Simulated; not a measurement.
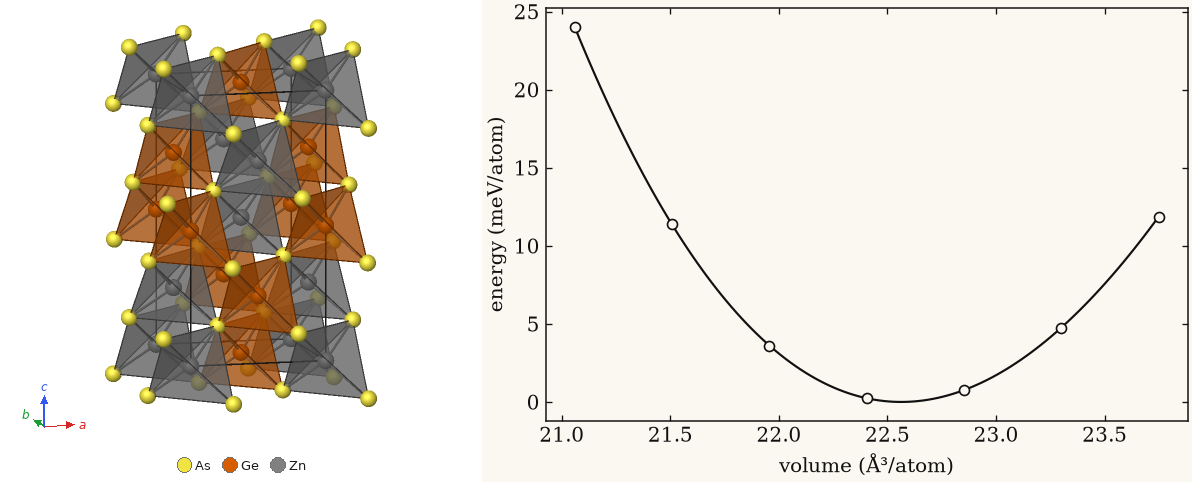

The picture above shows the energy against volume for ZnGeAs₂, space group I-42d (No. 122). The conventional cell is drawn beside the plot.

The given structure:
```cif
data_structure
_symmetry_space_group_name_H-M 'P 1'
_symmetry_Int_Tables_number 1
_cell_length_a 6.8670
_cell_length_b 6.8670
_cell_length_c 6.8670
_cell_angle_alpha 131.232
_cell_angle_beta 131.232
_cell_angle_gamma 71.444
_cell_volume 179.23
loop_
_atom_site_label
_atom_site_type_symbol
_atom_site_fract_x
_atom_site_fract_y
_atom_site_fract_z
_atom_site_occupancy
As1 As 0.13900 0.62500 0.01400 1
As2 As 0.87500 0.86100 0.48600 1
As3 As 0.61100 0.12500 0.98600 1
As4 As 0.37500 0.38900 0.51400 1
Ge1 Ge 0.25000 0.75000 0.50000 1
Ge2 Ge 0.50000 0.50000 0.00000 1
Zn1 Zn 0.75000 0.25000 0.50000 1
Zn2 Zn 0.00000 0.00000 0.00000 1
```

Method: plane-wave DFT, no spin polarisation; energies at scaled volumes of the given cell, shape and fractions fixed, counted from the fit's minimum, third-order Birch-Murnaghan fit. Level: PBEsol.

- k mesh: 7×7×7
- occupations: Fermi–Dirac
- smearing width: 0.05 eV
- potentials: built-in PAW
- wave cutoff: 420 eV
- density cutoff: 1680 eV

From this curve and the settings, what does the calculation give for the pressure at the same points?

The pressure falls from 5.47 GPa at volume 21.06 Å³/atom to −3.05 GPa at 23.75 Å³/atom, and changes sign near 22.57 Å³/atom.

```tsv
volume (Å³/atom)	pressure (GPa)
21.06	5.47
21.51	3.62
21.96	1.96
22.40	0.49
22.85	-0.83
23.30	-2.00
23.75	-3.05
```

Note: the atomic fractions, and in a volume scan the shape, are frozen while scaling, which makes layered, chain and framework solids too stiff.

Timing: the PBEsol equation of state behind this (8 atoms in its input) took 81 s of wall time on 4 threads of Arm Neoverse V2. The host was shared with other jobs. The program was a development build.
